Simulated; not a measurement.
The structure in question:

```cif
data_structure
_symmetry_space_group_name_H-M 'F m -3 m'
_symmetry_Int_Tables_number 225
_cell_length_a 5.4002
_cell_length_b 5.4002
_cell_length_c 5.4002
_cell_angle_alpha 90.000
_cell_angle_beta 90.000
_cell_angle_gamma 90.000
_cell_volume 157.48
loop_
_atom_site_label
_atom_site_type_symbol
_atom_site_symmetry_multiplicity
_atom_site_Wyckoff_symbol
_atom_site_fract_x
_atom_site_fract_y
_atom_site_fract_z
_atom_site_occupancy
Sn1 Sn 4 a 0.00000 0.00000 0.00000 1
Se1 Se 4 b 0.50000 0.00000 0.00000 1
```

### What does this file describe?

The structure is one of SnSe. Space group: Fm-3m (No. 225). Lattice: face-centred cubic. In terms of structure types, this is rock salt (NaCl type). In the cell are 4 Sn, 4 Se, which makes 4 formula units. The polyhedra are SnSe6 octahedra; they share corners and edges. Sn is linked to six Se in an octahedral arrangement at 2.70 Å. Se is linked to six Sn in an octahedral arrangement at 2.70 Å. The bonds build a three-dimensional framework.

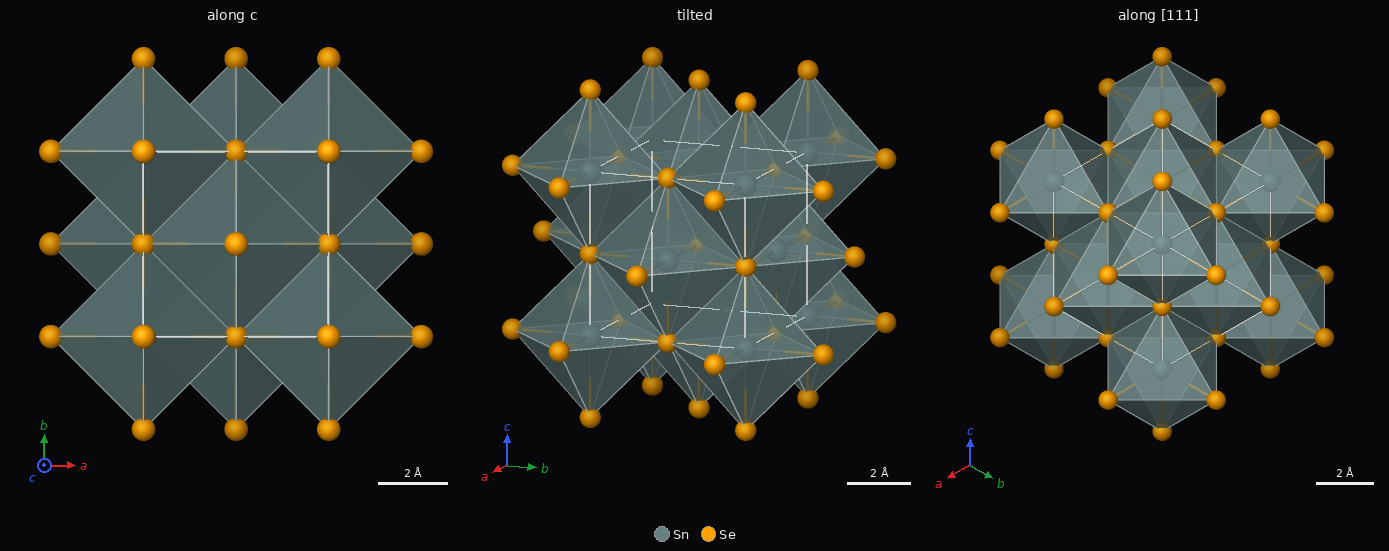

Shown here is a polyhedral view of the crystal, taken along the c axis, slightly off an axis and along [111]. The edges of the conventional unit cell are marked. Some neighbours outside the box are added.

Provenance: a structure as deposited in the Crystallography Open Database. The cell was then strained or its atoms displaced on purpose. An electronic-structure calculation with the program was run on it.

Time and hardware: the PBEsol phonon run behind this took 42 s on one thread of Intel Xeon Platinum 8259CL (Skylake/Cascade Lake), with a peak memory of 0.76 GiB. The command was `dft run input.yaml --threads 1 --pin off --max-ram 3072MiB --backend cpu --events-out ev --progress --plain --runs-dir out`. The host was shared, and the program was a development build.
